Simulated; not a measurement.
System: Rb, space group Im-3m (No. 229).

The given structure:
```yaml
crystal:
  lattice:
    - [-2.80600, 2.80600, 2.80600]
    - [2.80600, -2.80600, 2.80600]
    - [2.80600, 2.80600, -2.80600]
  atoms:
    - { symbol: Rb, position: [0.00000, 0.00000, 0.00000] }
```

Computed with an electronic-structure code: deformation of a crystal at fixed volume, lengths along the axis scaled against those across it, fractional coordinates fixed, by plane-wave density functional theory with PAW datasets, free energies less that of the undisturbed cell, pressure positive in compression; scalar-relativistic. Level: PBE, no spin polarisation.

- wave cutoff: 420 eV
- k mesh: 14×14×14
- occupations: Gaussian
- smearing width: 0.15 eV
- k shift: (0, 0, 0) (mesh steps)
- start: as given
- path: trigonal
- axis direction: (0.5774, 0.5774, 0.5774) (Cartesian unit vector)

Predict the energy change and pressure against relative axial ratio. The relative axial ratio takes the values 0.50, 0.60, 0.71, 0.85, 0.93, 1.00, 1.08, 1.20, 1.41, 1.70, 2.00.

The energy change is 762 meV/atom at relative axial ratio 0.50 and 103 meV/atom at 2.00; the lowest computed point is at relative axial ratio 1.00 (0 meV/atom). The pressure goes from 1.631 GPa at relative axial ratio 0.50 to 0.301 GPa at 2.00, not monotonically, with a low of 0.091 GPa at 1.00.

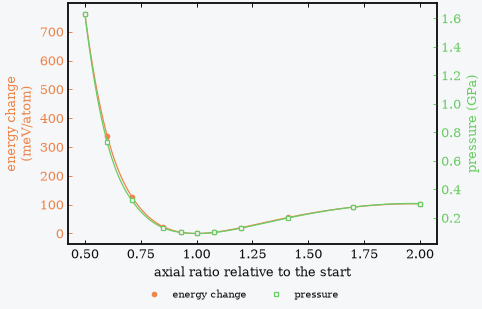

Keep in mind: reference crystal is not relaxed.

Timing: 11 of the runs behind this (PBE single point) took 5.1 to 15 s of wall time each (median 11 s), on one thread of Arm Neoverse V1. Launch command: `dft run input.yaml --threads 1 --pin off --max-ram 2560MiB --backend cpu --events-out ev --progress --plain --runs-dir out`. The hosts were shared, so the times are rough. The program was a development build.
